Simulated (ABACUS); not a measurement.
**Geometry relaxation of Bi2Te2Se (part 1 of 5)**

- system: Bi2Te2Se (5 atoms in the cell)
- method: Kohn-Sham DFT of a periodic cell, PBE, PseudoDojo NC SR 0.4.1 PBE standard (ABACUS 3.10.1)

The structure derives from a Materials Project entry. The run did not end well. It belongs to a series of runs on one base structure; here: pressure_kbar = 200.

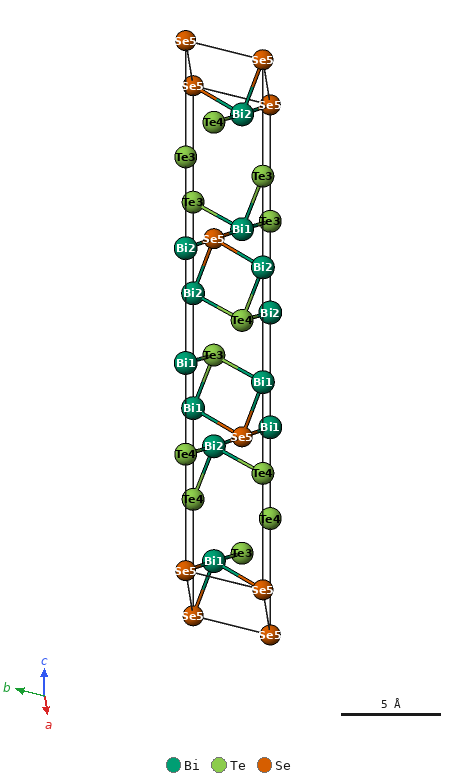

*The starting structure (ball-and-stick view of the cell 3 times as large as that of the calculation, set on its symmetry axes, seen at an oblique angle; atoms are numbered from 1 in the order of the input).*

Near neighbours in the crystal (not all of them lie inside the picture): Bi has 3 Se at 3.11 Å and 3 Te at 3.05 Å; Te has 3 Bi at 3.05 Å; Se has 6 Bi at 3.11 Å.

**The input**
```
INPUT_PARAMETERS
suffix              Bi2Te2Se
calculation         cell-relax
basis_type          lcao
pseudo_dir          ./
orbital_dir         ./
symmetry            1
dft_functional      pbe
ecutwfc             100
pseudo_rcut         7
nspin               1
nbands              47
ks_solver           genelpa
smearing_method     fd
smearing_sigma      0.00367493
scf_thr             1e-07
scf_nmax            100
mixing_type         broyden
mixing_beta         0.7
cal_force           1
cal_stress          1
out_mul             1
relax_nmax          60
force_thr_ev        0.02
relax_method        cg
out_stru            1
stress_thr          1
press1              200
press2              200
press3              200
```

**File STRU**
```
ATOMIC_SPECIES
Bi 208.9804 Bi.upf
Te 127.6000 Te.upf
Se 78.9710 Se.upf

NUMERICAL_ORBITAL
Bi_confined-atom_8au_2s2p2d.orb
Te_confined-atom_8au_2s2p2d.orb
Se_confined-atom_7au_2s2p2d.orb

LATTICE_CONSTANT
1.8897261246

LATTICE_VECTORS
2.1609687617 1.2476358963 10.5855712543
-2.1609687617 1.2476358963 10.5855712543
0.0000000000 -2.4952717926 10.5855712543

ATOMIC_POSITIONS
Direct

Bi
0.0
2
0.3917212400 0.3917212400 0.3917212400 1 1 1
0.6082787600 0.6082787600 0.6082787600 1 1 1

Te
0.0
2
0.7804048700 0.7804048700 0.7804048700 1 1 1
0.2195951300 0.2195951300 0.2195951300 1 1 1

Se
0.0
1
0.0000000000 0.0000000000 0.0000000000 1 1 1
```

**File KPT**
```
K_POINTS
0
Gamma
5 5 5 0 0 0
```

Launched with:
```bash
OMP_NUM_THREADS=1 mpirun -np 4 abacus > log
```

**The program's output**
```
ABACUS v3.10.1

               Atomic-orbital Based Ab-initio Computation at UStc

 ------------------------------------------------------------------------------------

 READING GENERAL INFORMATION
                           global_out_dir = OUT.Bi2Te2Se/
                           global_in_card = INPUT
                               pseudo_dir = ./
                              orbital_dir = ./
                                    DSIZE = 4
                                    GSIZE = 1

 READING UNITCELL INFORMATION
                                    ntype = 3
                  lattice constant (Bohr) = 1.88973
              lattice constant (Angstrom) = 1

 READING ATOM TYPE 1
                               atom label = Bi
                      L=0, number of zeta = 2
                      L=1, number of zeta = 2
                      L=2, number of zeta = 2
             number of atom for this type = 2

 READING ATOM TYPE 2
                               atom label = Te
                      L=0, number of zeta = 2
                      L=1, number of zeta = 2
                      L=2, number of zeta = 2
             number of atom for this type = 2

 READING ATOM TYPE 3
                               atom label = Se
                      L=0, number of zeta = 2
                      L=1, number of zeta = 2
                      L=2, number of zeta = 2
             number of atom for this type = 1

                        TOTAL ATOM NUMBER = 5
DIRECT COORDINATES
    atom                   x                   y                   z     mag                  vx                  vy                  vz
taud_Bi1            0.3917212400        0.3917212400        0.3917212400  0.0000        0.0000000000        0.0000000000        0.0000000000
taud_Bi2            0.6082787600        0.6082787600        0.6082787600  0.0000        0.0000000000        0.0000000000        0.0000000000
taud_Te1            0.7804048700        0.7804048700        0.7804048700  0.0000        0.0000000000        0.0000000000        0.0000000000
taud_Te2            0.2195951300        0.2195951300        0.2195951300  0.0000        0.0000000000        0.0000000000        0.0000000000
taud_Se1            0.0000000000        0.0000000000        0.0000000000  0.0000        0.0000000000        0.0000000000        0.0000000000

                          Volume (Bohr^3) = 1155.58
                             Volume (A^3) = 171.238

 Lattice vectors: (Cartesian coordinate: in unit of a_0)
             +2.16097            +1.24764            +10.5856
             -2.16097            +1.24764            +10.5856
                   +0            -2.49527            +10.5856
 Reciprocal vectors: (Cartesian coordinate: in unit of 2 pi/a_0)
            +0.231378           +0.133586          +0.0314894
            -0.231378           +0.133586          +0.0314894
                   +0           -0.267172          +0.0314894
 The esolver type has been set to : ksdft_lcao

                PAO radial cut off (Bohr) = 7

 Read in pseudopotential file is Bi.upf
                     pseudopotential type = NC
          exchange-correlation functional = PBE
                 nonlocal core correction = 1
                        valence electrons = 15
                                     lmax = 2
                           number of zeta = 3
                     number of projectors = 6
                           L of projector = 0
                           L of projector = 0
                           L of projector = 1
                           L of projector = 1
                           L of projector = 2
                           L of projector = 2
                PAO radial cut off (Bohr) = 7

 Read in pseudopotential file is Te.upf
                     pseudopotential type = NC
          exchange-correlation functional = PBE
                 nonlocal core correction = 1
                        valence electrons = 16
                                     lmax = 2
                           number of zeta = 3
                     number of projectors = 6
                           L of projector = 0
                           L of projector = 0
                           L of projector = 1
                           L of projector = 1
                           L of projector = 2
                           L of projector = 2
                PAO radial cut off (Bohr) = 7

 Read in pseudopotential file is Se.upf
                     pseudopotential type = NC
          exchange-correlation functional = PBE
                 nonlocal core correction = 1
                        valence electrons = 16
                                     lmax = 2
                           number of zeta = 3
                     number of projectors = 6
                           L of projector = 0
                           L of projector = 0
                           L of projector = 1
                           L of projector = 1
                           L of projector = 2
                           L of projector = 2
     initial pseudo atomic orbital number = 45

 SETUP THE ELECTRONS NUMBER
            electron number of element Bi = 15
      total electron number of element Bi = 30
            electron number of element Te = 16
      total electron number of element Te = 32
            electron number of element Se = 16
      total electron number of element Se = 16
            AUTOSET number of electrons:  = 78
                           occupied bands = 39
                                   NLOCAL = 90
                                   NBANDS = 47
                                   NBANDS = 47
                                   NLOCAL = 90

%%%%%%%%%%%%%%%%%%%%%%%%%%%%%%%%%%%%%%%%%%%%%%%%%%%%%%%%%%%%%%%%%%%%%%%%%%%%%%%%%%%%%%%%%%%%%%%%%%%%%%%%%%
 Warning: the number of valence electrons in pseudopotential > 5 for Bi: [Xe] 4f14 5d10 6s2 6p3
 Warning: the number of valence electrons in pseudopotential > 6 for Te: [Kr] 4d10 5s2 5p4
 Warning: the number of valence electrons in pseudopotential > 6 for Se: [Ar] 3d10 4s2 4p4
 Pseudopotentials with additional electrons can yield (more) accurate outcomes, but may be less efficient.
 If you're confident that your chosen pseudopotential is appropriate, you can safely ignore this warning.
%%%%%%%%%%%%%%%%%%%%%%%%%%%%%%%%%%%%%%%%%%%%%%%%%%%%%%%%%%%%%%%%%%%%%%%%%%%%%%%%%%%%%%%%%%%%%%%%%%%%%%%%%%

 SETUP THE PLANE WAVE BASIS
 energy cutoff for charge/potential (unit:Ry) = 400
            fft grid for charge/potential = [ 135, 135, 135 ]
                        fft grid division = [ 5, 5, 5 ]
        big fft grid for charge/potential = [ 27, 27, 27 ]
                                     nbxx = 5103
                                     nrxx = 637875

 SETUP PLANE WAVES FOR CHARGE/POTENTIAL
                    number of plane waves = 155743
                         number of sticks = 5225

 PARALLEL PW FOR CHARGE/POTENTIAL
     PROC   COLUMNS(POT)             PW
        1           1306          38936
        2           1306          38936
        3           1307          38936
        4           1306          38935
 --------------- sum -------------------
        4           5225         155743
                            number of |g| = 10328
                                  max |g| = 36.1823
                                  min |g| = 0.00892424

----------- Double Check Mixing Parameters Begin ------------
mixing_type: broyden
mixing_beta: 0.7
mixing_gg0: 1
mixing_gg0_min: 0.1
mixing_ndim: 8
----------- Double Check Mixing Parameters End ------------

 LATTICE VECTORS: (CARTESIAN COORDINATE: IN UNIT OF A0)
             +2.16097            +1.24764            +10.5856
             -2.16097            +1.24764            +10.5856
                   +0            -2.49527            +10.5856
                       right hand lattice = 1
                                   NORM_A = 10.8757
                                   NORM_B = 10.8757
                                   NORM_C = 10.8757
                           ALPHA (DEGREE) = 22.9216
                           BETA  (DEGREE) = 22.9216
                           GAMMA (DEGREE) = 22.9216

 The lattice vectors have been changed (STRU_SIMPLE.cif)

(for optimal symmetric configuration:)
                             BRAVAIS TYPE = 7
                     BRAVAIS LATTICE NAME = 07. Rhombohedral (Trigonal) cell
                                    ibrav = 7
                                    IBRAV = 7
                                  BRAVAIS = TRIGONAL (RHOMBOEDRIC) CELL
                       LATTICE CONSTANT A = 10.8757
                               COS(ALPHA) = 0.921039
Original cell was already a primitive cell.
                        ROTATION MATRICES = 12
              PURE POINT GROUP OPERATIONS = 12
                   SPACE GROUP OPERATIONS = 12
                                       C2 = 3
                                       C3 = 2
                                       C4 = 0
                                       C6 = 0
                                       S1 = 3
                                       S3 = 0
                                       S4 = 0
                                       S6 = 2
                              POINT GROUP = D_3d
                                       C2 = 3
                                       C3 = 2
                                       C4 = 0
                                       C6 = 0
                                       S1 = 3
                                       S3 = 0
                                       S4 = 0
                                       S6 = 2
               POINT GROUP IN SPACE GROUP = D_3d

 SETUP K-POINTS
                                    nspin = 1
                   Input type of k points = Monkhorst-Pack(Gamma)
                                   nkstot = 125
                       right hand lattice = 1
(for reciprocal lattice: )
                             BRAVAIS TYPE = 7
                     BRAVAIS LATTICE NAME = 07. Rhombohedral (Trigonal) cell
                                    ibrav = 7
                       right hand lattice = 1
(for k-lattice: )
                             BRAVAIS TYPE = 7
                     BRAVAIS LATTICE NAME = 07. Rhombohedral (Trigonal) cell
                                    ibrav = 7
                       right hand lattice = 1
                        ROTATION MATRICES = 12
                               nkstot_ibz = 19
K-POINTS REDUCTION ACCORDING TO SYMMETRY
     IBZ    DIRECT_X    DIRECT_Y    DIRECT_Z  WEIGHT  ibz2bz
       1  0.00000000  0.00000000  0.00000000  0.0080       0
       2  0.20000000  0.00000000  0.00000000  0.0480       1
       3  0.40000000  0.00000000  0.00000000  0.0480       2
       4  0.20000000  0.20000000  0.00000000  0.0480       6
       5  0.40000000  0.20000000  0.00000000  0.0960       7
       6 -0.20000000  0.40000000  0.00000000  0.0960       8
       7 -0.20000000  0.20000000  0.00000000  0.0480       9
       8  0.40000000  0.40000000  0.00000000  0.0480      12
       9 -0.40000000  0.40000000  0.00000000  0.0480      13
      10  0.20000000  0.20000000  0.20000000  0.0160      31
      11  0.40000000  0.20000000  0.20000000  0.0480      32
      12 -0.20000000 -0.20000000  0.40000000  0.0480      33
      13 -0.20000000  0.20000000  0.20000000  0.0480      34
      14  0.40000000  0.40000000  0.20000000  0.0480      37
      15 -0.40000000  0.40000000  0.20000000  0.0960      38
      16 -0.20000000  0.40000000  0.20000000  0.0960      39
      17 -0.20000000  0.40000000  0.40000000  0.0480      43
      18  0.40000000  0.40000000  0.40000000  0.0160      62
      19 -0.40000000  0.40000000  0.40000000  0.0480      63

                               nkstot now = 19
[... K-POINTS DIRECT COORDINATES: 19 rows ...]

           k-point number in this process = 19
       minimum distributed K point number = 19
[... stars of the k points ...]

[... K-POINTS CARTESIAN COORDINATES: 19 rows ...]

[... K-POINTS DIRECT COORDINATES: 19 rows ...]

 SETUP PLANE WAVES FOR WAVE FUNCTIONS
     energy cutoff for wavefunc (unit:Ry) = 100
              fft grid for wave functions = [ 135, 135, 135 ]
                    number of plane waves = 23925
                         number of sticks = 1489

 PARALLEL PW FOR WAVE FUNCTIONS
     PROC   COLUMNS(POT)             PW
        1            372           5981
        2            372           5981
        3            373           5982
        4            372           5981
 --------------- sum -------------------
        4           1489          23925

 SET NONLOCAL PSEUDOPOTENTIAL PROJECTORS
 SET NONLOCAL PSEUDOPOTENTIAL PROJECTORS
 SET NONLOCAL PSEUDOPOTENTIAL PROJECTORS
 max number of nonlocal projetors among all species is 6

 -------------------------------------------
 STEP OF RELAXATION : 1
 -------------------------------------------

 SETUP SEARCHING RADIUS FOR PROGRAM TO SEARCH ADJACENT ATOMS
                  longest orb rcut (Bohr) = 8
   longest nonlocal projector rcut (Bohr) = 2.54
                     search radius (Bohr) = 21.1
              searching radius is (Bohr)) = 21.1
         searching radius unit is (Bohr)) = 1.89
                         PeriodicBoundary = 1
                        Radius(unit:lat0) = 11.2
                                   glayer = [ 5, 5, 5 ]
                             glayer_minus = [ 4, 4, 4 ]

Find the coordinate range of the input atom(unit:lat0).
                                  min_tau = [ -17.3, -20, -127 ]
                                  max_tau = [ 17.3, 20, 152 ]
                                BoxNumber = [ 9, 9, 9 ]

 SETUP EXTENDED REAL SPACE GRID FOR GRID INTEGRATION
                          real space grid = [ 135, 135, 135 ]
                 big cell numbers in grid = [ 27, 27, 27 ]
             meshcell numbers in big cell = [ 5, 5, 5 ]
                        extended fft grid = [ 31, 31, 31 ]
                dimension of extened grid = [ 90, 90, 90 ]
                            UnitCellTotal = 125
              Atom number in sub-FFT-grid = 5
    Local orbitals number in sub-FFT-grid = 90
                                ParaV.nnr = 36693
                                 init_chg = atomic

 LCAO ALGORITHM --------------- ION=   1  ELEC=   1--------------------------------

 Density error is 0.0355019963019
----------------------------------------------------------
     Energy           Rydberg                 eV
----------------------------------------------------------
 E_KohnSham     -990.1254790023      -13471.3482494105
 E_Harris       -989.7079181338      -13465.6670423369
 E_Fermi        0.6288161261         8.5554823095
----------------------------------------------------------

 LCAO ALGORITHM --------------- ION=   1  ELEC=   2--------------------------------

 Density error is 0.0154592691306
----------------------------------------------------------
     Energy           Rydberg                 eV
----------------------------------------------------------
 E_KohnSham     -990.1694022605      -13471.9458559970
 E_Harris       -990.4181533680      -13475.3302884427
 E_Fermi        0.6311945418         8.5878423147
----------------------------------------------------------

 LCAO ALGORITHM --------------- ION=   1  ELEC=   3--------------------------------

 Density error is 0.00486067897209
```

Cost: the PBE cell relaxation behind this (5 atoms in its input) was stopped at its time limit after 5.6 min of wall time on 4 MPI ranks of Intel Xeon 6975P-C (Granite Rapids). The host was shared with other jobs, which can slow a run.
